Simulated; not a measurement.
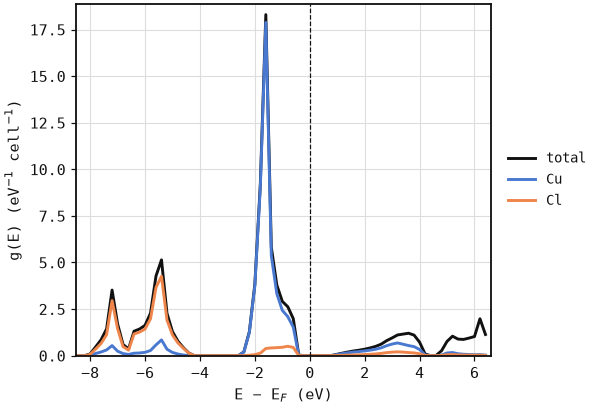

Density of states. Energies are counted from the Fermi level. The partial curves are projected on Löwdin-orthogonalised atomic shells; they sum to less than the total at higher energies, where shells without a projector contribute.

Structure: CuCl, space group Fm-3m (No. 225), 2 atoms in the cell.

Computed with an electronic-structure code: DFT, r2SCAN, PAW with the program's default frozen-core files, scalar-relativistic, no spin polarisation, 9×9×9 k mesh, 500 eV cutoff.

**Is there a gap at the Fermi level, and how wide?**

There is a gap; over the k points computed it is 0.85 eV.

**How wide is the upper valence band?**

The upper group of valence states starts about 2.0 eV under the valence-band top (which lies at −0.4 eV on this axis), with a gap beneath it; it holds about 10 electrons a cell.

Run time: the run behind this (2 atoms in its input) took 12 s of wall time on one thread of Intel Xeon 6975P-C (Granite Rapids), with a peak memory of 0.45 GiB. The host was shared with other jobs. The program was a development build.
